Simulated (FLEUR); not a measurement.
## Energy of ZrRh along an even scaling of the cell

System: ZrRh (Pm-3m, 2 atoms in the cell).
Method: Kohn-Sham DFT of a periodic cell, PBE, all-electron, no spin polarisation (FLEUR MaX-R8.1 (later development tree)).

The 7 runs differ only in the geometry, by an even scaling of the cell at fixed fractional positions. The structure derives from a Materials Project entry.

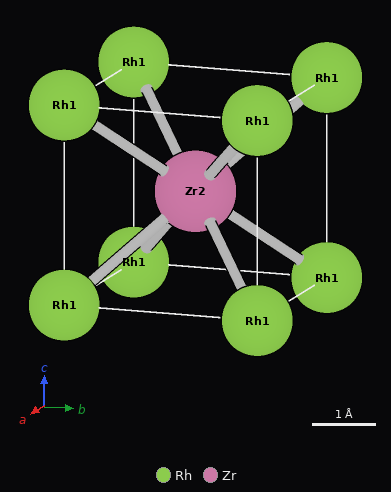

Figure 1. The structure of run 4 (ball-and-stick view of the cell of the calculation, seen slightly off an axis; atoms are numbered from 1 in the order of the input).

### Input of run 4
```
<?xml version="1.0" encoding="UTF-8" standalone="no"?>
<fleurInput fleurInputVersion="0.39">
   <comment>
      ZrRh                                                                                                
   </comment>
   <calculationSetup>
      <cutoffs Kmax="3.8" Gmax="11.8" GmaxXC="11.8" numbands="0"/>
      <scfLoop itmax="60" minDistance="0.00001" maxIterBroyd="15" imix="Anderson" alpha="0.05" precondParam="0.0" spinf="2.0" sdNocoIR="T"/>
      <coreElectrons ctail="T" frcor="F" kcrel="0" coretail_lmax="0"/>
      <xcFunctional name="pbe" relativisticCorrections="F"/>
      <magnetism jspins="1"/>
      <soc l_soc="F" theta="0.0" phi="0.0" spav="F"/>
      <expertModes spex="0" secvar="F"/>
      <geometryOptimization l_f="T" forcealpha="1.0" forcemix="BFGS" epsdisp="0.0005" epsforce="0.0002"/>
      <ldaU l_linMix="F" mixParam="0.05" spinf="1.0"/>
   </calculationSetup>
   <cell>
      <bzIntegration valenceElectrons="29.0" mode="hist" fermiSmearingEnergy="0.00183747">
         <kPointListSelection listName="default-1"/>
         <!-- k-points included here -->
         <xi:include xmlns:xi="http://www.w3.org/2001/XInclude" href="kpts.xml"> </xi:include>
      </bzIntegration>
      <!-- symmetry operations included here -->
      <xi:include xmlns:xi="http://www.w3.org/2001/XInclude" href="sym.xml"> </xi:include>
      <bulkLattice scale="1.0">
         <bravaisMatrix>
            <row-1>    6.2034469026992323     0.0000000000000000     0.0000000000000000</row-1>
            <row-2>    0.0000000000000000     6.2034469026992323     0.0000000000000000</row-2>
            <row-3>    0.0000000000000000     0.0000000000000000     6.2034469026992323</row-3>
         </bravaisMatrix>
      </bulkLattice>
   </cell>
   <atomSpecies>
      <species name="Rhodium (Rh)" element="Rh" atomicNumber="45">
         <mtSphere radius="2.41" gridPoints="823" logIncrement="0.016"/>
         <atomicCutoffs lmax="10" lnonsphr="8"/>
         <electronConfig flipSpins="F">
            <coreConfig>(1s1/2) (2s1/2) (2p1/2) (2p3/2) (3s1/2) (3p1/2) (3p3/2) (3d3/2) (3d5/2)</coreConfig>
            <valenceConfig>(4s1/2) (4p1/2) (4p3/2) (5s1/2) (4d3/2) (4d5/2)</valenceConfig>
            <stateOccupation state="(5s1/2)" spinUp="0.500000" spinDown="0.500000"/>
            <stateOccupation state="(4d3/2)" spinUp="1.600000" spinDown="1.600000"/>
            <stateOccupation state="(4d5/2)" spinUp="2.400000" spinDown="2.400000"/>
         </electronConfig>
         <energyParameters s="5" p="5" d="4" f="4"/>
         <lo type="SCLO" l="0" n="4" eDeriv="0"/>
         <lo type="SCLO" l="1" n="4" eDeriv="0"/>
         <lo type="SCLO" l="1" n="4" eDeriv="1"/>
         <lo type="SCLO" l="2" n="4" eDeriv="2"/>
         <lo type="SCLO" l="3" n="4" eDeriv="2"/>
      </species>
      <species name="Zirconium (Zr)" element="Zr" atomicNumber="40">
         <mtSphere radius="2.41" gridPoints="823" logIncrement="0.015"/>
         <atomicCutoffs lmax="10" lnonsphr="8"/>
         <electronConfig flipSpins="F">
            <coreConfig>(1s1/2) (2s1/2) (2p1/2) (2p3/2) (3s1/2) (3p1/2) (3p3/2) (3d3/2) (3d5/2)</coreConfig>
            <valenceConfig>(4s1/2) (4p1/2) (4p3/2) (5s1/2) (4d3/2) (4d5/2)</valenceConfig>
            <stateOccupation state="(4d3/2)" spinUp="0.400000" spinDown="0.400000"/>
            <stateOccupation state="(4d5/2)" spinUp="0.600000" spinDown="0.600000"/>
         </electronConfig>
         <energyParameters s="5" p="5" d="4" f="4"/>
         <lo type="SCLO" l="0" n="4" eDeriv="0"/>
         <lo type="SCLO" l="1" n="4" eDeriv="0"/>
         <lo type="SCLO" l="1" n="4" eDeriv="1"/>
         <lo type="SCLO" l="2" n="4" eDeriv="2"/>
         <lo type="SCLO" l="3" n="4" eDeriv="2"/>
      </species>
   </atomSpecies>
   <atomGroups>
      <atomGroup species="Rhodium (Rh)">
         <relPos label="                   1">.0000000000 .0000000000 .0000000000</relPos>
         <force calculate="T" relaxXYZ="TTT"/>
      </atomGroup>
      <atomGroup species="Zirconium (Zr)">
         <relPos label="                   2">1.000/2.000 1.000/2.000 1.000/2.000</relPos>
         <force calculate="T" relaxXYZ="TTT"/>
      </atomGroup>
   </atomGroups>
   <output dos="F" band="F" slice="F">
      <checks vchk="F" cdinf="F"/>
      <bandDOS minEnergy="-.5*Htr" maxEnergy="0.5*Htr" sigma="0.015" storeEVData="T"/>
      <vacuumDOS vacdos="F" integ="F" star="F" nstars="0" locx1="0.0" locy1="0.0" locx2="0.0" locy2="0.0" nstm="0" tworkf="0.0"/>
      <unfoldingBand unfoldBand="F" supercellX="1" supercellY="1" supercellZ="1"/>
      <plotting iplot="0" polar="F">
         <plot TwoD="T" vec1="  1.0  0.0  0.0" vec2="  0.0  1.0  0.0" vec3="  0.0  0.0  1.0" zero="  0.0  0.0  0.0" file="plot"/>
      </plotting>
      <chargeDensitySlicing numkpt="0" minEigenval="0.0" maxEigenval="0.0" nnne="0" pallst="F"/>
      <specialOutput eonly="F"/>
      <moessbauerParams electricFieldGradient="T" isomerShift="T" coreHyperfine="T" valenceHyperfine="T"/>
      <magneticCircularDichroism mcd="F" energyLo="-10.0" energyUp="0.0"/>
   </output>
  <!-- We include the file relax.xml here to enable relaxations (see documentation) -->
  <xi:include xmlns:xi="http://www.w3.org/2001/XInclude" href="relax.xml"> <xi:fallback/> </xi:include>
</fleurInput>
```

Command:
```bash
inpgen -f crystal.txt -profile fastHighL; fleur_MPI
```

Run 2 has the same physical settings and fractional positions; its lattice vectors (Å) are:
```
   3.238356    0.000000    0.000000
   0.000000    3.238356    0.000000
   0.000000    0.000000    3.238356
```

### Results, with one run withheld

| run | volume per atom (Å³) | free energy per atom, from the lowest run given (meV) |
| --- | --- | --- |
| 1 | 16.626 | 49.28 |
| 2 | 16.980 | ? |
| 3 | 17.334 | 7.62 |
| 4 | 17.688 | 0.00 |
| 5 | 18.042 | 0.15 |
| 6 | 18.395 | 7.24 |
| 7 | 18.749 | 20.40 |

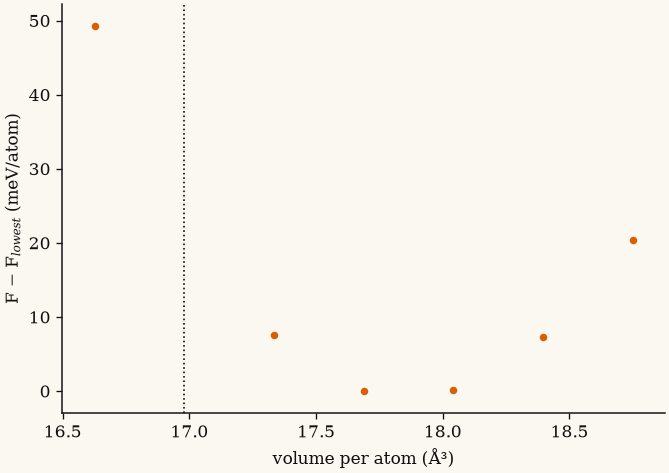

Figure 2. Free energy per atom of the runs given; the dotted line marks run 2.

Fit the runs given and predict run 2.

A cubic polynomial in V^(−2/3) (the Birch–Murnaghan form), fitted to the 6 runs given, misses them by at most 0.05 meV per atom. With x = V^(−2/3) − 0.14678 Å⁻², it reads F = −0.64369 + 792.19 x + 9.7588e+05 x² + 1.2218e+06 x³ (meV per atom). At run 2 it gives 23.68 meV per atom, and the run itself gives 23.56. The fit has its minimum at 17.857 Å³ per atom, where V d²F/dV² gives 166 GPa: the bulk modulus at this level, since symmetry fixes the shape and the positions.

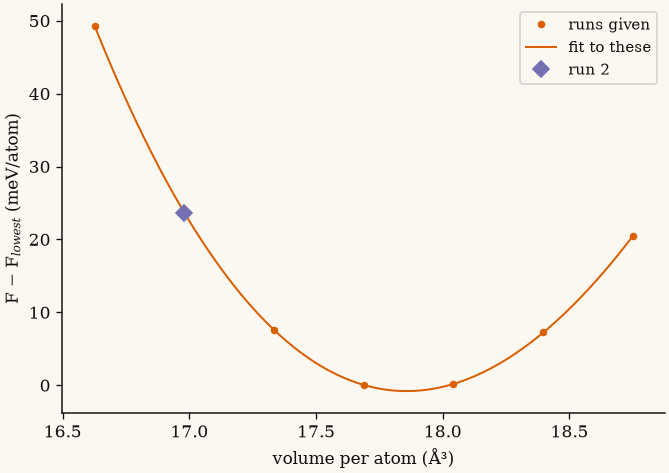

Figure 3. The fit and the withheld run.

### Output (run 2)
```
Welcome to FLEUR        (www.flapw.de)
      MaX-Release 8.1          (www.max-centre.eu)

 ========== k-point set info ==========
 Selected k-point list: default-1
 k-point list type: mesh
 8 x 8 x 8
 Number of k points: 35

 ------------Calculation Setup---------------------------
 Number of MPI-tasks      :            1
 Number of PE/node        :            1
 Number of OMP-threads    :            1
 Most efficient MPI parallelization for:
           1           5           7          35
 Additional eigenvalue parallelization possible
 Number of basis functions:          298
 Approximate size of matrices (H+S) per k-point:         0.001 GB
 --------------------------------------------------------

 Iteration:     1   Distance:      14.83902167 me/bohr^3

 Iteration:     2   Distance:      10.88591891 me/bohr^3

 Iteration:     3   Distance:       5.05233159 me/bohr^3

 Iteration:     4   Distance:       3.68013357 me/bohr^3

 Iteration:     5   Distance:       4.38617961 me/bohr^3

 Iteration:     6   Distance:       0.76663935 me/bohr^3

 Iteration:     7   Distance:       0.67535173 me/bohr^3

 Iteration:     8   Distance:       0.09172848 me/bohr^3

 Iteration:     9   Distance:       0.08385410 me/bohr^3

 Iteration:    10   Distance:       0.01045420 me/bohr^3

 Iteration:    11   Distance:       0.01737213 me/bohr^3

 Iteration:    12   Distance:       0.00122670 me/bohr^3

 Iteration:    13   Distance:       0.00249838 me/bohr^3

 Iteration:    14   Distance:       0.00020371 me/bohr^3

 Iteration:    15   Distance:       0.00015159 me/bohr^3

 Iteration:    16   Distance:       0.00009517 me/bohr^3

 Iteration:    17   Distance:       0.00001633 me/bohr^3

 Iteration:    18   Distance:       0.00000943 me/bohr^3

 ********************************************************************
 Run finished successfully
 Stop message:
   all done
 ********************************************************************
```

Wall-clock times with 2 atoms in the input: PBE equation of state (6 runs), 22 to 27 s each; PBE single point, 49 s. They ran on one thread of Arm Neoverse V2. The times give a sense of scale, and aren't a controlled comparison. The hosts were shared, so the times are rough.
